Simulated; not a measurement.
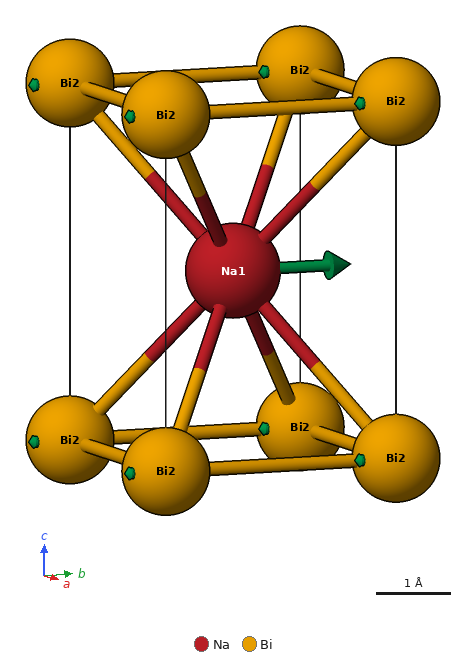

One vibrational mode of a crystal of NaBi at the zone centre. Displacements are drawn as green arrows; their common scale and sign are arbitrary. A ball-and-stick model of the cell of the calculation, seen slightly off an axis.

All numbers below come from DFT PBEsol, scalar-relativistic, plane waves, PAW.

The input:
```yaml
crystal:
  lattice:
    - [3.377671741, 0.0, 0.0]
    - [0.0, 3.377671741, 0.0]
    - [0.0, 0.0, 4.8803738164]
  atoms:
    - { symbol: Na, position: [0.5, 0.5, 0.5] }
    - { symbol: Bi, position: [0.0, 0.0, 0.0] }
basis:
  ecutwfc: 420
kpoints:
  mp_grid: { grid: [12, 12, 10] }
hamiltonian:
  xc: pbesol
scf:
  occupations: { method: fermi_dirac, width: 0.15 }
output:
  eigenvalues: true
phonons:
  method: dfpt
  eigenvectors: true
```

Run as
```bash
dft run input.yaml --threads 1 --pin off --max-ram 4096MiB --backend cpu --events-out ev --progress --plain --runs-dir out
```

The frequencies depend somewhat on the k-mesh and the smearing.

Describe the mode and give its frequency.

This is the E_u mode (doubly degenerate; one member of the set is drawn) at 3.04 THz, the lowest optical level, infrared-active by symmetry. The Na sublattice moves against the Bi sublattice, along b; the kinetic energy is shared as Na 90 %, Bi 10 %. In this calculation the crystal has no gap, so free carriers would screen its infrared response.

Run time: the PBEsol phonon run behind this needed 50 s (wall time) on one thread of Intel Xeon 6975P-C (Granite Rapids), with a peak memory of 1.1 GiB. The host was shared, and the program was a development build.
